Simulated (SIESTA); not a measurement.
## Energy of CdSe along an even scaling of the cell

System: CdSe (Fm-3m, 2 atoms in the cell).
Method: Kohn-Sham DFT of a periodic cell, PBEsol, PseudoDojo 0.4 standard, converted to PSML, no spin polarisation (SIESTA 5.4.2).

The 7 runs differ only in the geometry, by an even scaling of the cell at fixed fractional positions. The structure derives from a Materials Project entry.

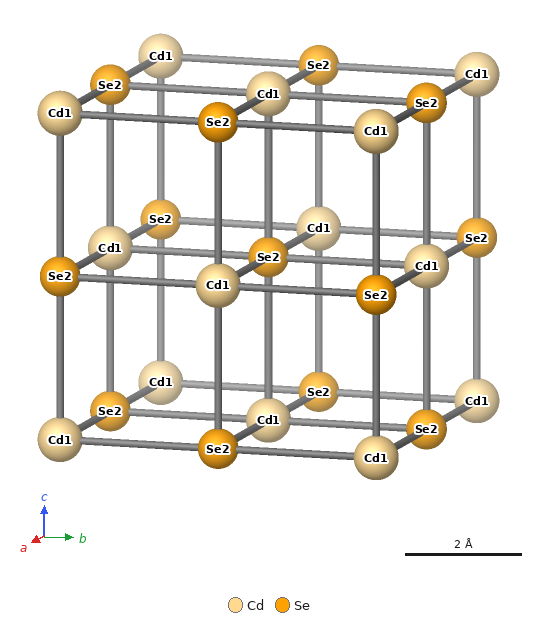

Figure 1. The structure of run 4 (ball-and-stick view of the cell 4 times as large as that of the calculation, set on its symmetry axes, seen slightly off an axis; atoms are numbered from 1 in the order of the input). An atom can appear more than once, as a periodic image.

**Input of run 4**
```
SystemName                      CdSe
SystemLabel                     CdSe
NumberOfSpecies                 2
NumberOfAtoms                   2
%block ChemicalSpeciesLabel
  1  48 Cd
  2  34 Se
%endblock ChemicalSpeciesLabel

LatticeConstant                 1.0 Ang
%block LatticeVectors
     0.0000000000     2.8739580000     2.8739580000
     2.8739580000     0.0000000000     2.8739580000
     2.8739580000     2.8739580000     0.0000000000
%endblock LatticeVectors
AtomicCoordinatesFormat         Fractional
%block AtomicCoordinatesAndAtomicSpecies
     0.0000000000     0.0000000000     0.0000000000  1  Cd
     0.5000000000     0.5000000000     0.5000000000  2  Se
%endblock AtomicCoordinatesAndAtomicSpecies

%block kgrid.MonkhorstPack
    8   0   0  0.0
    0   8   0  0.0
    0   0   8  0.0
%endblock kgrid.MonkhorstPack
XC.Functional                   GGA
XC.Authors                      PBEsol
PAO.BasisSize                   DZP
PAO.EnergyShift                 0.003 Ry
Mesh.Cutoff                     800 Ry
OccupationFunction              FD
ElectronicTemperature           0.05 eV
MaxSCFIterations                120
SCF.MustConverge                false
SCF.Mixer.Method                Pulay
SCF.Mixer.Weight                0.25
SCF.Mixer.History               8
SCF.DM.Tolerance                5.0e-05
SCF.H.Tolerance                 1.0e-03 eV
WriteForces                     true
Charge.Mulliken                 end
%block PAO.Basis
  Cd 5
  n=4 0 2
    2.625 0.000
  n=5 0 2
    7.504 0.000
  n=4 1 2
    2.973 0.000
  n=5 1 1
    7.504
  n=4 2 2
    4.584 0.000
  Se 4
  n=4 0 2
    5.129 0.000
  n=4 1 2
    6.708 0.000
  n=3 2 2
    2.662 0.000
  n=4 2 1
    6.708
%endblock PAO.Basis
```

Command:
```bash
siesta CdSe.fdf > CdSe.out 2>&1
```

Lattice vectors (Å) and fractional positions of run 4:
```
   0.000000    2.873958    2.873958
   2.873958    0.000000    2.873958
   2.873958    2.873958    0.000000
Cd  0.000000  0.000000  0.000000
Se  0.500000  0.500000  0.500000
```

Run 6 differs from it as follows:
```diff
-     0.0000000000     2.8739580000     2.8739580000
-     2.8739580000     0.0000000000     2.8739580000
-     2.8739580000     2.8739580000     0.0000000000
+     0.0000000000     2.9117775739     2.9117775739
+     2.9117775739     0.0000000000     2.9117775739
+     2.9117775739     2.9117775739     0.0000000000
```

**Results, with one run withheld**

| run | volume per atom (Å³) | free energy per atom, from the lowest run given (meV) | pressure (GPa) |
| --- | --- | --- | --- |
| 1 | 22.314 | 0.00 | 0.40 |
| 2 | 22.788 | 1.01 | −1.06 |
| 3 | 23.263 | 6.26 | −2.45 |
| 4 | 23.738 | 15.46 | −3.66 |
| 5 | 24.213 | 27.81 | −4.68 |
| 6 | 24.687 | ? | ? |
| 7 | 25.162 | 61.19 | −6.48 |

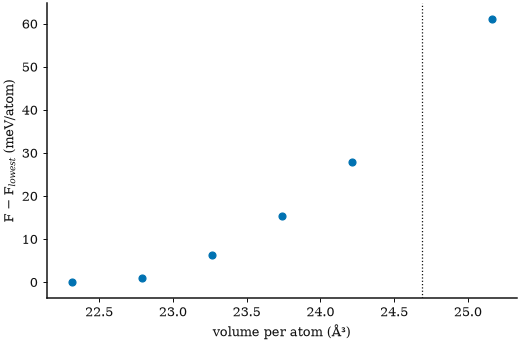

Figure 2. Free energy per atom of the runs given; the dotted line marks run 6.

Estimate the energy of run 6 from the others.

A cubic polynomial in V^(−2/3) (the Birch–Murnaghan form), fitted to the 6 runs given, misses them by at most 0.06 meV per atom. With x = V^(−2/3) − 0.12172 Å⁻², it reads F = 11.338 − 5785.9 x + 7.1539e+05 x² + 2.7671e+06 x³ (meV per atom). At run 6 it gives 43.20 meV per atom, and the run itself gives 43.20. The slope of the fit gives a pressure −dF/dV of −5.65 GPa there, and the run prints −5.66 GPa. The fit has its minimum at 22.446 Å³ per atom, where V d²F/dV² gives 75 GPa: the bulk modulus at this level, since symmetry fixes the shape and the positions.

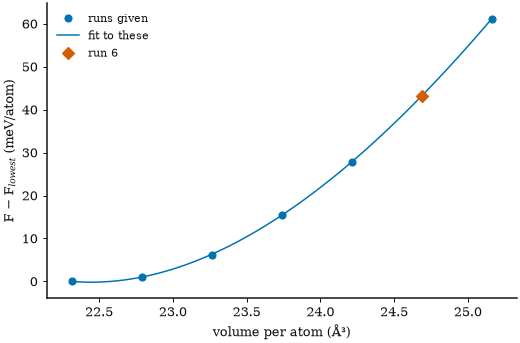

Figure 3. The fit and the withheld run.

**Some lines of the output (run 6)**
```
[...]
outcell: Cell volume (Ang**3)        :     49.3747
stepf: Fermi-Dirac step function
siesta: Etot    =     -8061.574846
siesta: FreeEng =     -8061.574887
        iscf     Eharris(eV)        E_KS(eV)     FreeEng(eV)     dDmax    Ef(eV) dHmax(eV)
siesta: E_KS(eV) =            -8063.1657
siesta: E_KS - E_eggbox =     -8063.1657
siesta: Etot    =     -8063.165701
siesta: FreeEng =     -8063.168498
siesta:         Fermi =      -4.523592
siesta: Cell volume =         49.374713 Ang**3
    Orbital volume contribution        =           1.575041 eV
```

Notes: Points of doubt noted for this run: mulliken charges of long orbitals. With a small basis of atomic orbitals these values can differ much from converged plane-wave results.

Timing: 7 timed runs behind this (PBEsol single point; inputs of 2 atoms) needed 23 to 28 s of wall time each (median 26 s), on one thread of Intel Xeon 6975P-C (Granite Rapids). Launch command of the longest: `siesta < CdSe.fdf > CdSe.out 2>&1`. The hosts were shared, so the times are rough.
